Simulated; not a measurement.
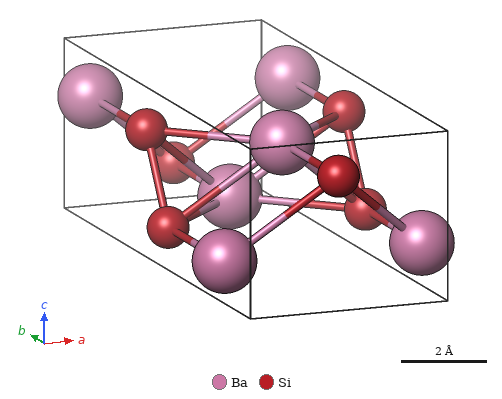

Drawn in the ball-and-stick manner and seen slightly off an axis. The wireframe shows the conventional unit cell. Cell: a = 5.03 Å, b = 12.11 Å, c = 4.14 Å, α = 90.00°, β = 90.00°, γ = 90.00°.

It goes back to a structure as deposited in the Crystallography Open Database. Earlier steps of the study may have refined or changed the cell and positions. It was the input of a calculation with the program.

What structure is drawn here?

Answer. The formula is BaSi. The structure has Cmcm (No. 63) symmetry and a base-centred orthorhombic lattice. It has 8 atoms to the cell (4 Ba, 4 Si). The neighbours of Ba are seven Si at about 3.4 to 3.7 Å. The coordination shell of Si holds seven Ba and two Si (about 3.4 to 3.7 Å to Ba, 2.5 Å to Si). With all bonds counted the structure is a three-dimensional framework. Leaving out the bonds to Ba, what remains is Si chains along [001].

Level of theory and settings: unnamed code, DFT PBE, scalar-relativistic, plane waves, PAW, wavefunction cutoff 420 eV, k-points about 0.15 Å⁻¹ apart, Gaussian smearing of 0.1 eV, no spin polarisation.

What does the calculation say: metal or gapped?

Answer. A metal: bands cross the Fermi level.

Give the Bader charge of each element.

Answer. Ba +1.03 e; Si -1.03 e.

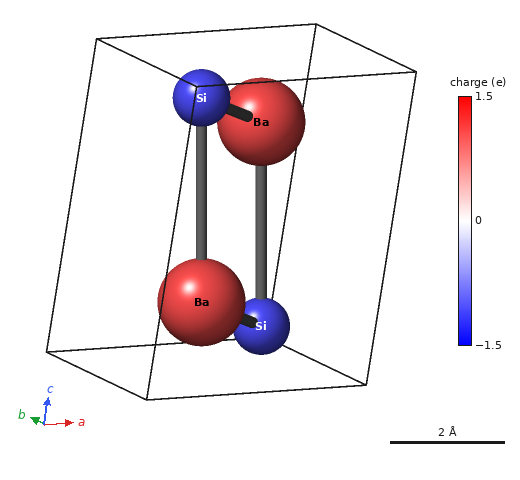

The atoms coloured by those charges. The run's cell of 4 atoms is drawn in a reduced setting, so axes and origin can differ from the first picture.

Are forces and stress small enough to call this relaxed?

Answer. Yes. All forces vanish to within 0.01 eV/Å. The pressure is 0.0 GPa, close to zero.

Run time: the PBE single point behind this (4 atoms in its input) needed 1.8 min (wall time) on one thread of Arm Neoverse V2, with a peak memory of 1.1 GiB. Command: `dft run input.yaml --threads 1 --pin off --max-ram 2560MiB --backend cpu --events-out ev --progress --plain --runs-dir out`. The host was shared with other jobs. The program was a development build.
